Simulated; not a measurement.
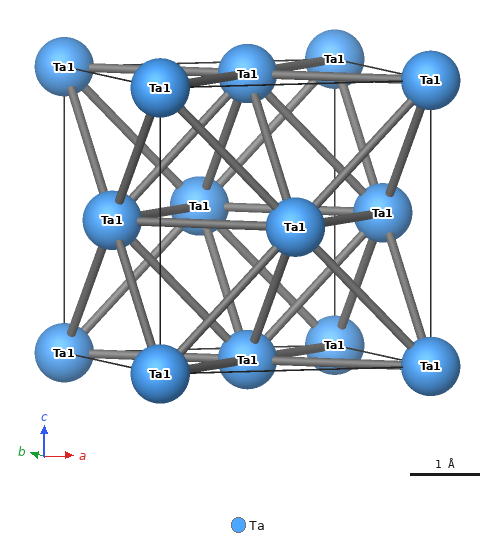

Figure 1. The input geometry (ball-and-stick view of the cell 4 times as large as that of the calculation, set on its symmetry axes, seen at an oblique angle; atoms are numbered from 1 in the order of the input).

# Run report: Ta, optical-spectrum calculation

- system: Ta (Fm-3m, 1 atom in the cell)
- method: DFT PBEsol, scalar-relativistic, plane waves, PAW, no spin polarisation

The structure derives from an entry of the Crystallography Open Database. It belongs to a series of runs on one base structure; here: independent-particle dielectric function. Figures and captions count atoms from 1; the log counts them from 0 in places.

The program's output:
```
Warning: checkpoint.read: basis.xc_grid differs: saved 2, current 1 (points along each axis for each point of the dense box; where the key is left out runs that use forces, runs that use the stress, dielectric runs by a finite field, finite-displacement phonons, runs of phonons.displacement_patterns under a GGA or a meta-GGA, phonons by method: dfpt, dielectric runs by the response, runs on support functions, runs on PAW files under a meta-GGA or a hybrid on one, runs at kind: all_electron or under a hybrid on a GGA, runs under a text's formulas of a gradient, and runs on PAW files that evaluate rPW86 or Becke's exchange or LYP's correlation can take a finer level, which can go by the root key accuracy; a number is taken as typed: the saved number, typed, holds this deck to the state's level, where the deck is accepted there); the SCF iterates at this deck's level from the saved density; a trajectory continued from that state goes on on another energy surface; basis.xc_grid: 2, typed and accepted, keeps it on the saved one
scf.n_extra_bands = 12 over 7 filled bands (N_el = 13.0): the run solves 19 bands
Engine: dft, aarch64-unknown-linux-gnu
Pseudopotentials: kind: paw
Pseudopotential: Ta, paw, valence charge 13, recommended cutoff 420 eV (normal), Ta.paw
Functional definition: PBEsol
  exchange = pbesol_x
  correlation = pbesol_c
Crystal: 1 atoms, lattice volume = 18.240 Å³
Basis set: ecut = 420 eV, 339 PW (Γ)
Bands: 19, of which v1, the nominal top of the filled ones, is band 7 counted from 1 (6 counted from 0)
Symmetry: 48 space group operations
Space group: Fm-3m (ITA 225), of the structure as read, at distance tolerance 2.6e-5 Å
k-points: 256 of 8000
Non-local potential: Ta, projectors of the file, l = 0: 3, l = 1: 2, l = 2: 2, l = 3: 1
PAW form: soft (Blöchl's): semilocal exchange-correlation on the pseudo side does not see the compensation charge
PAW frozen core: Ta, regenerated for the run's functional, and the local potential with it (the file was generated under x = pbe(κ = 0.804, μ = 0.2195149727645171), c = pbe(β = 0.06672455060314922))
PAW one-centre angular grid: Ta, 590 points (default); XC on 64 Gauss nodes
Initial density: read from a saved state, or passed on in memory by an earlier SCF of this step, an earlier step, the calling program or the single point that the run made first
Initial wavefunctions: pseudopotential atomic-orbital guess
Functional: x = pbesol(κ = 0.804, μ = 0.12345679012345678), c = pbesol(β = 0.046)
iter 1 solved again at ethr=3.52e-7 eV; its pass at ethr=3.10e-3 eV (dr2=4.57e-5 eV) is discarded
SCF iter   1: F=—  HF=-9806.278356 eV  |F-HF|=—  |Δ(HF+E_count)|=         —  Δρ=5.52e-7  dr2=5.26e-11  ethr=3.52e-7  ⟨swp⟩=2.3  Hψ=34217  notcnv=0
eigensolver tolerance schedule: the retry pair's looser diagonalisation over-reported the residual by 868933.47 of it (diagonalisation noise at an unbounded share of the residual, at the tolerance the schedule requests for it); recorded, not acted on — ethr = c·dr2/N_el stays at c = 1.0e-1
preconditioner: auto → none  [metal: Δε(μ)=0.005 eV  Ē_g=19.752 eV  σ=0.150 eV  W_gap=0.01  n_scr=0 (ndim 8)  ℏωp=19.4 eV  f_vac=0.000  D(μ)=1.22/eV (n_scr^D=14)]
SCF iter   2: F=—  HF=-9806.278356 eV  |F-HF|=—  |Δ(HF+E_count)|=   1.81e-7  Δρ=4.53e-7  dr2=1.71e-11  ethr=1.00e-12  ⟨swp⟩=3.7  Hψ=8630  notcnv=0
SCF iter   3: F=-9806.278356 eV  HF=-9806.278356 eV  |F-HF|=9.09e-12  |Δ(HF+E_count)|=  1.82e-12  Δρ=2.88e-7  dr2=5.50e-12  ethr=1.00e-12  ⟨swp⟩=3.9  Hψ=12623  notcnv=0
SCF 1 converged in 3 iterations: F = -9806.278356 eV  dr2 = 5.50e-12
  greatest PAW one-centre occupation: 1.000 electrons in one spin orbital (limit 2), on the Ta atom at site 0 (counted from 0), in its partial waves of l = 0
NSCF: frozen V_eff on 624 k-points
Optics k sum: 0 of 624 k-points
Optics k sum: 32 of 624 k-points
Optics k sum: 63 of 624 k-points
Optics k sum: 94 of 624 k-points
Optics k sum: 125 of 624 k-points
Optics k sum: 156 of 624 k-points
Optics k sum: 188 of 624 k-points
Optics k sum: 219 of 624 k-points
Optics k sum: 250 of 624 k-points
Optics k sum: 281 of 624 k-points
Optics k sum: 312 of 624 k-points
Optics k sum: 344 of 624 k-points
Optics k sum: 375 of 624 k-points
Optics k sum: 406 of 624 k-points
Optics k sum: 437 of 624 k-points
Optics k sum: 468 of 624 k-points
Optics k sum: 500 of 624 k-points
Optics k sum: 531 of 624 k-points
Optics k sum: 562 of 624 k-points
Optics k sum: 593 of 624 k-points
Optics k sum: 624 of 624 k-points
Optics k sum: 0 of 624 k-points
Optics k sum: 32 of 624 k-points
Optics k sum: 63 of 624 k-points
Optics k sum: 94 of 624 k-points
Optics k sum: 125 of 624 k-points
Optics k sum: 156 of 624 k-points
Optics k sum: 188 of 624 k-points
Optics k sum: 219 of 624 k-points
Optics k sum: 250 of 624 k-points
Optics k sum: 281 of 624 k-points
Optics k sum: 312 of 624 k-points
Optics k sum: 344 of 624 k-points
Optics k sum: 375 of 624 k-points
Optics k sum: 406 of 624 k-points
Optics k sum: 437 of 624 k-points
Optics k sum: 468 of 624 k-points
Optics k sum: 500 of 624 k-points
Optics k sum: 531 of 624 k-points
Optics k sum: 562 of 624 k-points
Optics k sum: 593 of 624 k-points
Optics k sum: 624 of 624 k-points
SCF converged after 3 iterations
Free energy (F): -9806.278356 eV
Harris-Foulkes:  -9806.278356 eV  (|F-HF|=9.09e-12)
Internal energy: -9806.187819 eV  (E = F + TS)
E sigma→0 (E₀):  -9806.233087 eV
Entropy (-TS):   -0.090537 eV (-90.537 meV/atom)
Fermi energy:    18.600158 eV
--- Per-component energies (eV) ---
  E_band       = -108.594786
  E_kinetic    = 365.821963
  E_local      = -557.151530  (includes V_loc(G=0)·N_el)
  E_nonlocal   = 17.175768
  E_hartree    = 192.003206
  E_xc         = -216.793953
  E_vxc        = -203.552424  (∫ρ·V_xc dr)
  E_paw        = -8272.371718  (= ΣΔE_a)
  E_vpaw       = -114.895152  (= ΣTr[D̂ρ^β])
  E_aug_tail   = 0.000145  (compensation charges beyond the density's cutoff)
  E_ewald      = -1335.085346
  E_core_change = 0.213646  (= ΣΔE_core)
  E_smearing   = -0.090537  (= −TS)
  E_closure    = 0.000000  (closes the sum)
  Σ components = -9806.278356   (vs F -9806.278356, Δ=0.00e0)
--- Band table (eV; the first three rows and the last of 256) ---
  k-point 0: bands = ["-48.8763", "-14.8423", "-14.8423", "-14.8423", "10.3403", "19.0104", "19.0104", "19.0104", "22.1243", "22.1243", "30.8329", "35.6808", "35.6808", "35.6808", "39.4670", "50.8523", "50.8523", "50.8523", "52.4592"]
  k-point 1: bands = ["-48.8738", "-14.8720", "-14.8460", "-14.8460", "10.4445", "18.9184", "19.0609", "19.0609", "22.0727", "22.0727", "31.0511", "35.1716", "35.8804", "35.8804", "40.1177", "49.2376", "50.0654", "50.0654", "52.7778"]
  k-point 2: bands = ["-48.8667", "-14.9577", "-14.8568", "-14.8568", "10.7485", "18.6735", "19.1970", "19.1970", "21.9480", "21.9480", "31.6478", "34.1966", "36.4607", "36.4607", "41.4833", "47.0041", "48.4426", "48.4426", "53.1618"]
  k-point 255: bands = ["-48.7413", "-15.5817", "-15.5817", "-15.2659", "15.7107", "17.3992", "17.3992", "20.5952", "25.3219", "28.7058", "29.1655", "29.1655", "33.7601", "41.8766", "41.8766", "43.5976", "48.8870", "48.8870", "49.2529"]
```

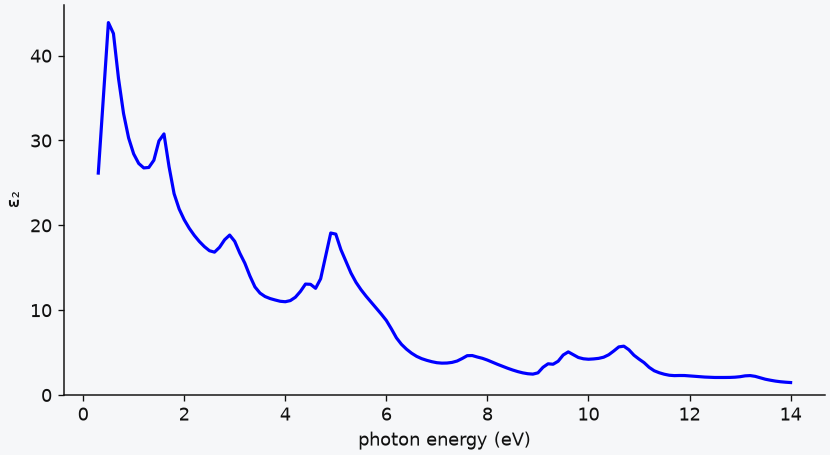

Figure 2. Imaginary part of the dielectric function from interband transitions of independent particles (the three axes agree). Its largest value, about 44, is at 0.5 eV.

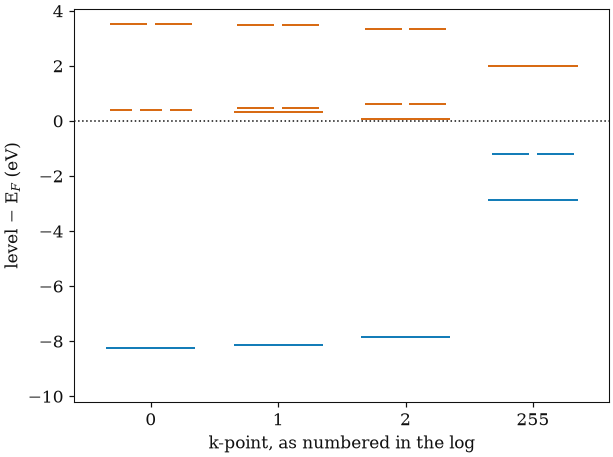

Figure 3. Kohn–Sham levels near the Fermi level (dotted) at the few k-points that the log prints; levels within 0.02 eV of each other stand side by side. The system is metallic on the full mesh.

The run was set up as follows.

Input:
```yaml
crystal:
  lattice:
    - [0.0, 2.0892757308, 2.0892757308]
    - [2.0892757308, 0.0, 2.0892757308]
    - [2.0892757308, 2.0892757308, 0.0]
  atoms:
    - { symbol: Ta, position: [0.0, 0.0, 0.0] }
basis:
  ecutwfc: 420
kpoints:
  mp_grid: { grid: [20, 20, 20] }
hamiltonian:
  xc: pbesol
scf:
  occupations: { method: fermi_dirac, width: 0.15 }
  n_extra_bands: 12
output:
  eigenvalues: true
  optics: { e_range: [0, 14], sigma: 0.1, nscf_kmesh: { grid: [28, 28, 28] } }
checkpoint:
  read: start.run
  write: ck
  compress: false
  write_wavefunctions: false
  write_every: 100000
```

Run as:
```bash
dft run input.yaml --threads 1 --pin off --max-ram 3072MiB --backend cpu --events-out ev --progress --plain --runs-dir out
```

Key numbers:

| quantity | value |
| --- | --- |
| outcome | converged |
| space group (tolerance 0.01 Å) | Fm-3m (225) |
| electrons treated | 13 |
| free energy | −9806.2784 eV |
| Fermi energy | 18.600 eV |
| gap on the k-point mesh | none (metallic) |
| hardware | 1 thread of Arm Neoverse V1, 24 GiB of memory available, shared host |
| wall time | 37 s |
| peak memory | 0.95 GiB |

Notes:

Results are sensitive to the k-point mesh. Warnings of the run: the optical spectrum is taken on partly filled bands. Spin–orbit coupling is left out, which matters for Ta.
